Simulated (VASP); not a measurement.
This input was run:

POSCAR:
```
AlP
1.0
    0.0000000000      2.7255000000      2.7255000000
    2.7255000000      0.0000000000      2.7255000000
    2.7255000000      2.7255000000      0.0000000000
P Al
1 1
Direct
    0.7500000000      0.7500000000      0.7500000000
    0.0000000000      0.0000000000      0.0000000000
```

INCAR.step1:
```
  PREC = Accurate
  ENCUT = 520
  EDIFF = 1E-6
  ISMEAR = 0
  SIGMA = 0.02
  LREAL = False
  LASPH = True
  NELM = 100
  ALGO = Fast
  ISIF = 2
  LWAVE = True
  LCHARG = True
  GGA = PE
```

INCAR.step2:
```
  PREC = Accurate
  ENCUT = 520
  EDIFF = 1E-6
  ISMEAR = 0
  SIGMA = 0.02
  LREAL = False
  LASPH = True
  NELM = 100
  ALGO = Fast
  ISIF = 2
  LWAVE = False
  LCHARG = False
  GGA = PE
  ISTART = 1
  ICHARG = 11
  ISYM = -1
  NUM_WANN = 4
  LSCDM = True
```

KPOINTS:
```
Automatic mesh
0
Gamma
  4 4 4
```

KPOINTS_OPT:
```
path GXWKGLUWLK,UX
12
line-mode
reciprocal
 0.0000000000  0.0000000000  0.0000000000  G
 0.5000000000  0.0000000000  0.5000000000  X

 0.5000000000  0.0000000000  0.5000000000  X
 0.5000000000  0.2500000000  0.7500000000  W

 0.5000000000  0.2500000000  0.7500000000  W
 0.3750000000  0.3750000000  0.7500000000  K

 0.3750000000  0.3750000000  0.7500000000  K
 0.0000000000  0.0000000000  0.0000000000  G

 0.0000000000  0.0000000000  0.0000000000  G
 0.5000000000  0.5000000000  0.5000000000  L

 0.5000000000  0.5000000000  0.5000000000  L
 0.6250000000  0.2500000000  0.6250000000  U

 0.6250000000  0.2500000000  0.6250000000  U
 0.5000000000  0.2500000000  0.7500000000  W

 0.5000000000  0.2500000000  0.7500000000  W
 0.5000000000  0.5000000000  0.5000000000  L

 0.5000000000  0.5000000000  0.5000000000  L
 0.3750000000  0.3750000000  0.7500000000  K

 0.6250000000  0.2500000000  0.6250000000  U
 0.5000000000  0.0000000000  0.5000000000  X
```

KPOINTS_WAN:
```
path GXWKGLUWLK,UX
12
line-mode
reciprocal
 0.0000000000  0.0000000000  0.0000000000  G
 0.5000000000  0.0000000000  0.5000000000  X

 0.5000000000  0.0000000000  0.5000000000  X
 0.5000000000  0.2500000000  0.7500000000  W

 0.5000000000  0.2500000000  0.7500000000  W
 0.3750000000  0.3750000000  0.7500000000  K

 0.3750000000  0.3750000000  0.7500000000  K
 0.0000000000  0.0000000000  0.0000000000  G

 0.0000000000  0.0000000000  0.0000000000  G
 0.5000000000  0.5000000000  0.5000000000  L

 0.5000000000  0.5000000000  0.5000000000  L
 0.6250000000  0.2500000000  0.6250000000  U

 0.6250000000  0.2500000000  0.6250000000  U
 0.5000000000  0.2500000000  0.7500000000  W

 0.5000000000  0.2500000000  0.7500000000  W
 0.5000000000  0.5000000000  0.5000000000  L

 0.5000000000  0.5000000000  0.5000000000  L
 0.3750000000  0.3750000000  0.7500000000  K

 0.6250000000  0.2500000000  0.6250000000  U
 0.5000000000  0.0000000000  0.5000000000  X
```

System: zincblende AlP, space group F-43m (No. 216), 2 atoms in the primitive cell.

Method: PBE, VASP PAW PBE potentials, release 64 (P, Al), no spin polarisation, no spin-orbit coupling, 4×4×4 k mesh, 520 eV cutoff, Gaussian smearing of 0.02 eV (VASP 6.6.1).

Predict the main features of the band structure. The path is Γ–X–W–K–Γ–L–U–W–L–K|U–X.

The material is gapped. The gap along this path is 1.54 eV and indirect, from the valence-band top at Γ to the conduction-band bottom at X; the smallest direct gap is 3.34 eV, at Γ. Three bands meet at the valence-band top at Γ: it is triply degenerate (spin aside). The top valence band spans 2.8 eV and the lowest conduction band 2.8 eV. The direct gaps are 3.59 eV at L, 3.67 eV at X and 3.34 eV at Γ.

The k mesh is coarse (spacing up to 0.50 Å⁻¹), so the values aren't converged. LDA, GGA and most meta-GGA functionals understate gaps.

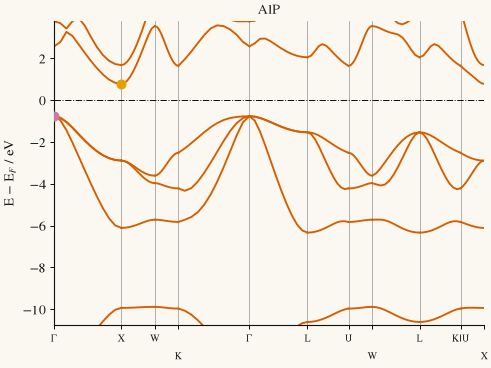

Band structure. Energies are counted from the Fermi level, put mid-gap where there is a gap.

Timing: the VASP run behind this (2 atoms in its input) took 28 s (wall time) on one MPI rank of Intel Xeon Platinum 8559C (Emerald Rapids). Launch command: `mpirun -np 1 vasp_std > vasp.out`. The host was shared with other jobs.
